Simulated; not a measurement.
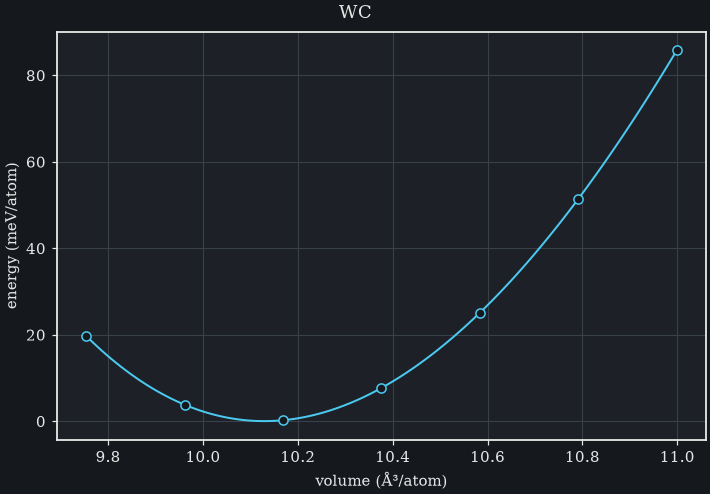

The figure shows the energy against volume for WC, space group P-6m2 (No. 187).

The given structure:
```xyz
2
Lattice="2.9065 0.0000 0.0000 -1.4532 2.5171 0.0000 0.0000 0.0000 2.8366" Properties=species:S:1:pos:R:3 pbc="T T T"
W     0.0000    0.0000    0.0000
C     1.4533    0.8390    1.4183
```

Computed with an electronic-structure code: all-electron LAPW DFT, no spin polarisation; energies at scaled volumes of the given cell, shape and fractions fixed, counted from the fit's minimum, third-order Birch-Murnaghan fit. Level: LDA.

```
         setting                                   value
          k mesh                                 10×10×9
     occupations                             Fermi–Dirac
  smearing width                                 0.05 eV
      potentials  all electron LAPW, scalar relativistic
program settings               basis error eV/atom 0.001
```

This calculation gives: equilibrium volume 10.13 Å³/atom and bulk modulus 425 GPa.

Now the level changes from LDA to r2SCAN. What happens?

The equilibrium volume rises from 10.13 to 10.41 Å³/atom (+2.8 %) and the bulk modulus falls from 425 to 404 GPa (−4.9 %).

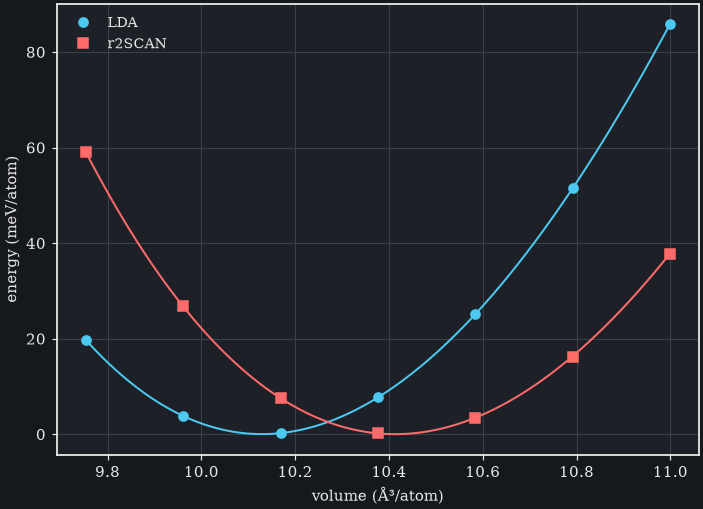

The two results together.

For both, limits of the calculation: the atomic fractions, and in a volume scan the shape, are frozen while scaling, which makes layered, chain and framework solids too stiff.

V0 and the bulk modulus come from third-order Birch–Murnaghan fits.

Wall times with 2 atoms in the input: LDA equation of state, 6.4 min; r2SCAN equation of state, 6.7 min. They ran on one thread of Intel Xeon at 2.5 GHz (Skylake/Cascade Lake). Each time covers all that its run computed. The hosts were shared with other jobs. The program was a development build.
